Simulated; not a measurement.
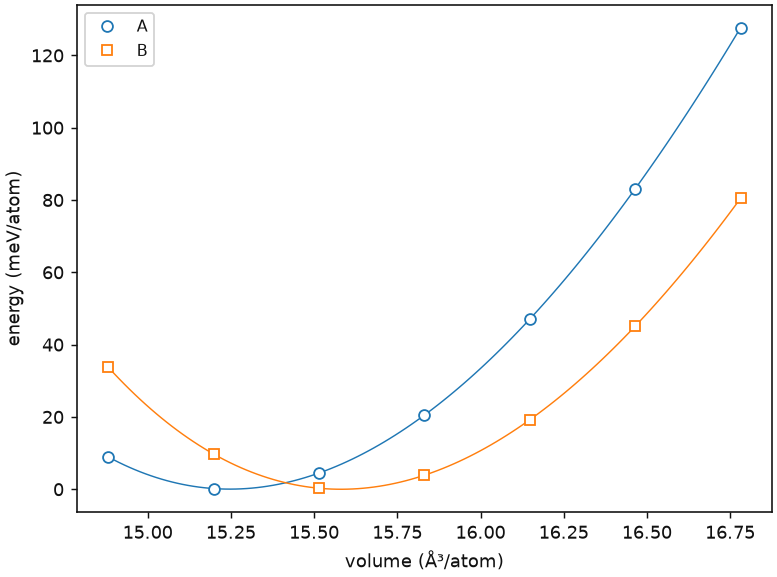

The figure compares two calculations of the energy against volume, each curve from its own zero. The first is for MoW, space group Cmmm (No. 65).

The cell holds 2 atoms.

How it was computed, with an electronic-structure code: plane-wave DFT, no spin polarisation; energies at scaled volumes of the given cell, shape and fractions fixed, counted from the fit's minimum, third-order Birch-Murnaghan fit. Level: PBE0.

```
       setting        value
        k mesh        6×6×4
   occupations  Fermi–Dirac
smearing width      0.05 eV
    potentials   built-in PAW
   wave cutoff       420 eV
density cutoff      1680 eV
```

In the second, the level changes from PBE0 to LDA. The second calculation uses k mesh 10×10×6.

Which of A and B is the second calculation, and what did the change do?

A. The equilibrium volume falls from 15.58 to 15.25 Å³/atom (−2.1 %) and the bulk modulus falls from 318 to 312 GPa (−1.9 %).

For PBE0, limits of the calculation: coarse k mesh; the atomic fractions, and in a volume scan the shape, are frozen while scaling, which makes layered, chain and framework solids too stiff.

For LDA, limits of the calculation: the atomic fractions, and in a volume scan the shape, are frozen while scaling, which makes layered, chain and framework solids too stiff.

V0 and the bulk modulus come from third-order Birch–Murnaghan fits.

Wall times with 2 atoms in the input: LDA single point (7 runs), 3 to 4.7 s each on one thread; LDA equation of state, 28 s on one thread; PBE0 single point (7 runs), 38 to 70 s each on 2 threads; PBE0 equation of state, 5.4 min on 2 threads. They ran on Intel Xeon at 2.3 GHz or Intel Xeon at 2.7 GHz. This isn't a like-for-like benchmark. The hosts were shared, and the program was a development build.
